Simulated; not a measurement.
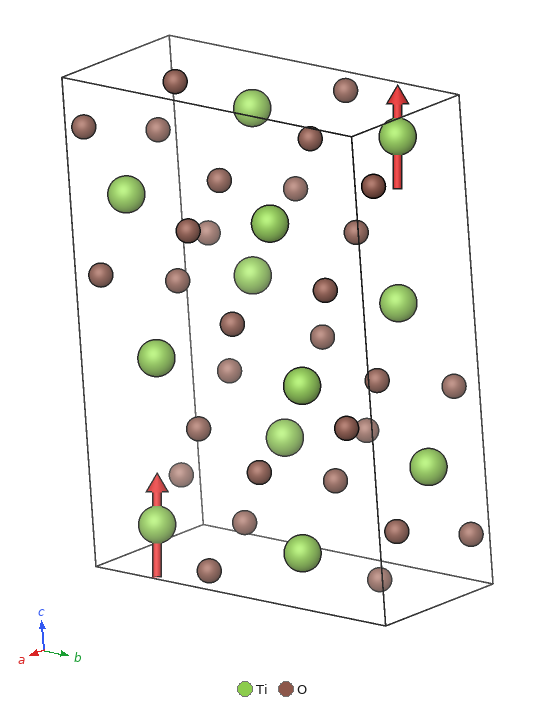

An orthographic spheres-only view of the structure, slightly off an axis. The wireframe shows the simulation cell. Arrows are the site magnetic moments above 0.25 μB (those induced on non-metal atoms are left out); longer means larger, and red and blue are up and down (without spin-orbit coupling the axis itself is arbitrary).

This is the state reached for Ti₆O₁₁. Level of theory and settings: DFT PBE, scalar-relativistic, plane waves, PAW, plane-wave cutoff 420 eV, Brillouin-zone sampling on an 8×6×4 mesh, Gaussian smearing of 0.1 eV, collinear spins.

> Describe the spin arrangement.

Ferromagnetic (within this cell). Site moments: 2 Ti +0.3 μB. The net spin moment of the whole cell is 2.5 μB, including what lies between the atoms and on sites without an arrow.

The structure was taken from a structure listed in the Materials Project. It is drawn as it came out of a relaxation with the program, DFT PBE, scalar-relativistic, plane waves, PAW.

Cost: the PBE cell relaxation behind this (34 atoms in its input) took 43 min on 8 threads of Arm Neoverse V1, with a peak memory of 8.9 GiB. The host was shared with other jobs. The program was a development build.
